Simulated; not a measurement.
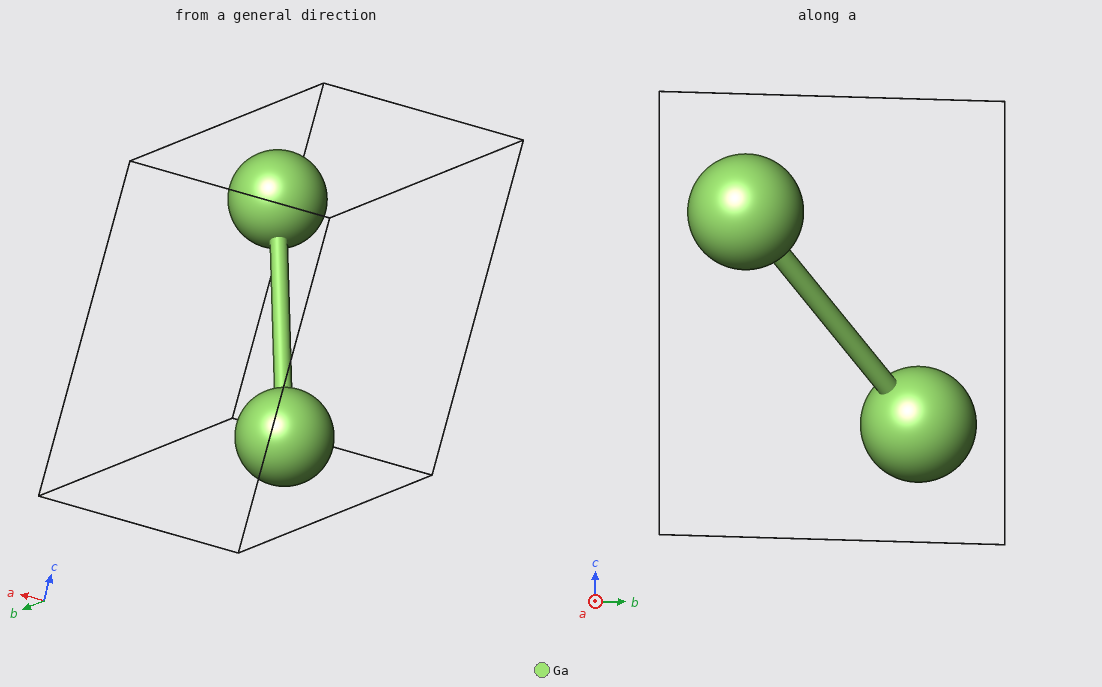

This ball-and-stick model is shown from a general direction and along the a axis. The frame is the conventional unit cell; atoms at its boundary are shown with their periodic copies.

The cell is given by a = 2.901 Å, b = 3.171 Å, c = 4.275 Å, α = 91.06°, β = 108.09°, γ = 91.73°.

Treated as bonds: Ga–Ga up to 2.96 Å (cut-off distances).

Question: How many atoms does the box hold, once sharing is allowed for?

Answer: 2 (gallium), counting shared atoms by their share.

Question: Determine the space group.

Answer: P-1 (No. 2), with Ga on 2i.

The structure was taken from a measured structure from the Crystallography Open Database. The cell was then strained or its atoms displaced on purpose. An electronic-structure calculation with the program was run on it.

The run behind this (2 atoms in its input) took 2.4 min (wall time) on one thread of Arm Neoverse V2, with a peak memory of 1.4 GiB. The host was shared with other jobs. The program was a development build.
